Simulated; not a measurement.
## Energy of GaSb along a strain of the cell

System: GaSb (F222, 2 atoms in the cell).
Method: DFT PBE, scalar-relativistic, plane waves, PAW, no spin polarisation.

The 6 runs differ only in the geometry, by a strain of the cell at fixed fractional positions. Against run 3, the strain is εxx = −0.52 η, εyy = η and εzz = −0.43 η. The structure derives from an entry of the Crystallography Open Database.

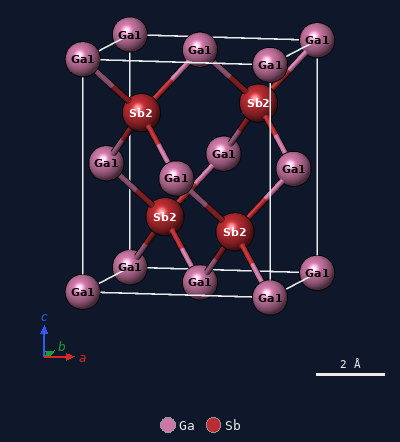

Figure 1. The structure of run 3 (ball-and-stick view of the cell 4 times as large as that of the calculation, set on its symmetry axes, seen slightly off an axis; atoms are numbered from 1 in the order of the input).

## Input of run 3
```yaml
crystal:
  lattice:
    - [0.0, 2.9928966414, 3.4746246849]
    - [2.8532405592, 0.0, 3.4746246849]
    - [2.8532405592, 2.9928966414, 0.0]
  atoms:
    - { symbol: Ga, position: [0.0, 0.0, 0.0] }
    - { symbol: Sb, position: [0.75, 0.75, 0.75] }
basis:
  ecutwfc: 420
kpoints:
  mp_grid: { grid: [12, 12, 12] }
hamiltonian:
  xc: pbe
scf:
  occupations: { method: gaussian, width: 0.15 }
output:
  forces: true
  stress: true
  eigenvalues: true
```

Command:
```bash
dft run input.yaml --threads 1 --pin off --max-ram 2048MiB --backend cpu --events-out ev --progress --plain --runs-dir out
```

Lattice vectors (Å) and fractional positions of run 3:
```
   0.000000    2.992897    3.474625
   2.853241    0.000000    3.474625
   2.853241    2.992897    0.000000
Ga  0.000000  0.000000  0.000000
Sb  0.750000  0.750000  0.750000
```

Run 4 differs from it as follows:
```diff
-    - [0.0, 2.9928966414, 3.4746246849]
-    - [2.8532405592, 0.0, 3.4746246849]
-    - [2.8532405592, 2.9928966414, 0.0]
+    - [0.0, 3.1069206285, 3.4176126914]
+    - [2.7962285657, 0.0, 3.4176126914]
+    - [2.7962285657, 3.1069206285, 0.0]
```

## Results, with one run withheld

| run | strain parameter η (%) | free energy per atom, from the lowest run given (meV) | pressure (GPa) |
| --- | --- | --- | --- |
| 1 | −7.6093 | 85.12 | 0.74 |
| 2 | −3.7994 | 48.47 | 0.61 |
| 3 | 0.0000 | 19.81 | 0.44 |
| 4 | 3.8098 | ? | ? |
| 5 | 7.6196 | 0.00 | 0.19 |
| 6 | 15.2289 | 43.63 | 0.21 |

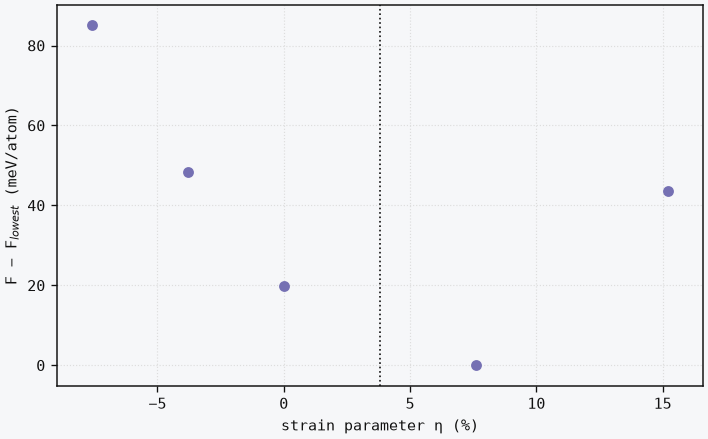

Figure 2. Free energy per atom of the runs given; the dotted line marks run 4.

Fit the runs given and predict run 4.

A cubic polynomial in the coordinate, fitted to the 5 runs given, misses them by at most 0.30 meV per atom. With x = η − 2.2880, it reads F = 8.432 − 4.1326 x + 0.43707 x² + 0.0071526 x³ (meV per atom). At run 4 it gives 3.18 meV per atom, and the run itself gives 2.75. The fit has its minimum at η = 6.5663 %.

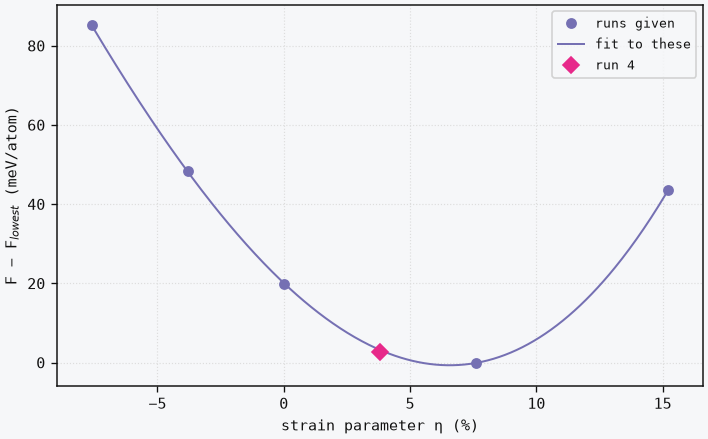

Figure 3. The fit and the withheld run.

## Output, shortened to warnings, some set-up lines, iterations and results (run 4)
```
Basis set: ecut = 420 eV, 1141 PW (Γ), exchange–correlation on 64×60×60 points (8 copies of the dense FFT grid, shifted against one another)
Symmetry: 4 space group operations
k-points: 280 of 1728 (time reversal used)
Initial density: superposition of atomic densities (neutral atoms: chi_scale 0, normalization atom), corrected by the library's trained network
[...]
SCF iter   1: F=—  HF=-10267.691274 eV  |F-HF|=—  |Δ(HF+E_count)|=         —  Δρ=1.00e-3  dr2=5.77e-4  ethr=1.77e-3  ⟨swp⟩=5.3  Hψ=24742  notcnv=0
SCF iter   2: F=—  HF=-10267.690235 eV  |F-HF|=—  |Δ(HF+E_count)|=   1.04e-3  Δρ=6.84e-4  dr2=3.27e-4  ethr=2.06e-6  ⟨swp⟩=2.1  Hψ=11220  notcnv=0
SCF iter   3: F=—  HF=-10267.690249 eV  |F-HF|=—  |Δ(HF+E_count)|=   1.38e-5  Δρ=3.90e-4  dr2=1.46e-4  ethr=1.17e-6  ⟨swp⟩=2.0  Hψ=6445  notcnv=0
SCF iter   4: F=—  HF=-10267.690285 eV  |F-HF|=—  |Δ(HF+E_count)|=   3.60e-5  Δρ=1.94e-4  dr2=1.74e-5  ethr=5.21e-7  ⟨swp⟩=2.8  Hψ=7859  notcnv=0
SCF iter   5: F=—  HF=-10267.690284 eV  |F-HF|=—  |Δ(HF+E_count)|=   1.17e-6  Δρ=1.22e-4  dr2=7.08e-6  ethr=6.21e-8  ⟨swp⟩=2.1  Hψ=8377  notcnv=0
SCF iter   6: F=—  HF=-10267.690287 eV  |F-HF|=—  |Δ(HF+E_count)|=   2.65e-6  Δρ=2.78e-5  dr2=9.45e-7  ethr=2.53e-8  ⟨swp⟩=2.0  Hψ=7603  notcnv=0
SCF iter   7: F=—  HF=-10267.690288 eV  |F-HF|=—  |Δ(HF+E_count)|=   1.23e-6  Δρ=1.91e-5  dr2=1.43e-7  ethr=3.38e-9  ⟨swp⟩=2.9  Hψ=7606  notcnv=0
SCF iter   8: F=-10267.690288 eV  HF=-10267.690288 eV  |F-HF|=9.01e-9  |Δ(HF+E_count)|=   8.05e-8  Δρ=5.38e-6  dr2=1.36e-8  ethr=3.57e-10  ⟨swp⟩=5.4  Hψ=19443  notcnv=0
SCF 1 converged in 8 iterations: F = -10267.690288 eV  dr2 = 1.36e-8
SCF converged after 8 iterations
Free energy (F): -10267.690288 eV
Harris-Foulkes:  -10267.690288 eV  (|F-HF|=9.01e-9)
Internal energy: -10267.688073 eV  (E = F + TS)
E sigma→0 (E₀):  -10267.689180 eV
Entropy (-TS):   -0.002215 eV (-1.108 meV/atom)
Fermi energy:    7.413407 eV
--- Per-component energies (eV) ---
  E_band       = -271.504425
  E_kinetic    = 321.979951
  E_local      = -3940.200377  (includes V_loc(G=0)·N_el)
  E_nonlocal   = 786.733736
  E_hartree    = 1809.682348
  E_xc         = -206.875940
  E_vxc        = -153.319386  (∫ρ·V_xc dr)
  E_paw        = -6564.310334  (= ΣΔE_a)
  E_vpaw       = -906.070058  (= ΣTr[D̂ρ^β])
  E_aug_tail   = -0.000119  (compensation charges beyond the density's cutoff)
  E_ewald      = -2474.697337
  E_smearing   = -0.002215  (= −TS)
  E_closure    = -0.000000  (closes the sum)
  Σ components = -10267.690288   (vs F -10267.690288, Δ=0.00e0)
--- Forces (eV/Å), atoms counted from 1 ---
  atom   1  Ga     0.00000000     0.00000000     0.00000000
  atom   2  Sb     0.00000000     0.00000000     0.00000000
  max |Σ_I F_I| component: 0.00e0 eV/Å
--- Stress (GPa, compression-positive) ---
        3.504743       0.000000       0.000000
        0.000000       1.561662       0.000000
        0.000000       0.000000      -4.182523
  P = ⅓ Tr σ = 0.2946 GPa (2.946 kbar)
```

Cost: 6 timed runs behind this (PBE single point; inputs of 2 atoms) took 12 to 16 s of wall time each (median 13 s), on one thread of Intel Xeon 6975P-C (Granite Rapids). The hosts were shared with other jobs. The program was a development build.
